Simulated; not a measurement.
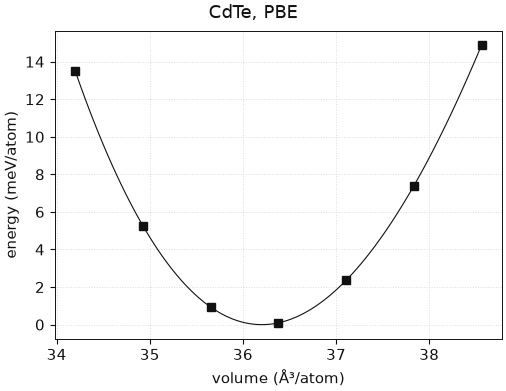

The figure shows the energy against volume for CdTe, space group Cmc2_1 (No. 36).

The given structure:
```
Te Cd
1.0
     2.36054   -4.03615    0.00000
     2.36054    4.03615    0.00000
     0.00000    0.00000    7.63690
Te Cd
2 2
Direct
  0.18219 0.81781 0.62483
  0.81781 0.18219 0.12483
  0.84847 0.15153 0.50017
  0.15153 0.84847 0.00017
```

Computed with an electronic-structure code: plane-wave DFT, no spin polarisation; energies at scaled volumes of the given cell, shape and fractions fixed, counted from the fit's minimum, third-order Birch-Murnaghan fit. Level: PBE.

k mesh 7×7×4; occupations Fermi–Dirac; smearing width 0.05 eV; potentials built-in PAW; wave cutoff 420 eV; density cutoff 1680 eV.

From this curve and the settings, what does the calculation give for the pressure at the same points?

The pressure falls from 2.28 GPa at volume 34.20 Å³/atom to −1.90 GPa at 38.56 Å³/atom, and changes sign near 36.21 Å³/atom.

```csv
volume (Å³/atom),pressure (GPa)
34.20,2.28
34.93,1.37
35.65,0.55
36.38,-0.17
37.11,-0.82
37.84,-1.39
38.56,-1.90
```

Keep in mind: the atomic fractions, and in a volume scan the shape, are frozen while scaling, which makes layered, chain and framework solids too stiff.

Run time: the PBE equation of state behind this (4 atoms in its input) took 71 s of wall time on 2 threads of AMD EPYC 7B13 (Zen 3). The host was shared, so the time is rough. The program was a development build.
